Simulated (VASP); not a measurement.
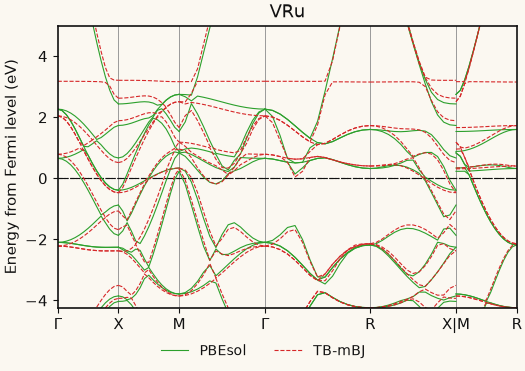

Band structures of CsCl-type VRu, space group Pm-3m (No. 221), 2 atoms in the cell (cubic a = 2.990 Å), by two methods on the same cell. Each is counted from its own Fermi level.

> How do the methods compare?

Both give a metal. Levels within 1 eV of the Fermi level differ by 0.10 eV on average and by 0.36 eV at most (at M).

Settings. PBEsol: VASP PAW PBE potentials, release 64 (Ru_pv, V_sv), collinear spin, ferromagnetic start that ends with little or no moment, no spin-orbit coupling, 7×7×7 k mesh, 520 eV cutoff, Fermi-Dirac smearing of 0.05 eV (VASP 6.6.1). TB-mBJ: VASP PAW PBE potentials, release 64 (Ru_pv, V_sv), collinear spin, ferromagnetic start that ends with little or no moment, no spin-orbit coupling, 7×7×7 k mesh, 520 eV cutoff, Fermi-Dirac smearing of 0.05 eV (VASP 6.6.1).

The PAW data sets were made with another functional. The k mesh is thin for a metal, so its Fermi level is uncertain by some hundredths of an eV. TB-mBJ: this is a model potential built to give gaps, with no total energy.

Wall time of the runs with 2 atoms in the input: PBEsol band structure, 29 s; TB-mBJ band structure, 89 s. They ran on one MPI rank of Intel Xeon 6975P-C (Granite Rapids). Launch command: `mpirun -np 1 vasp_std > vasp.out`. This isn't a like-for-like benchmark. The hosts were shared with other jobs, which can slow a run.
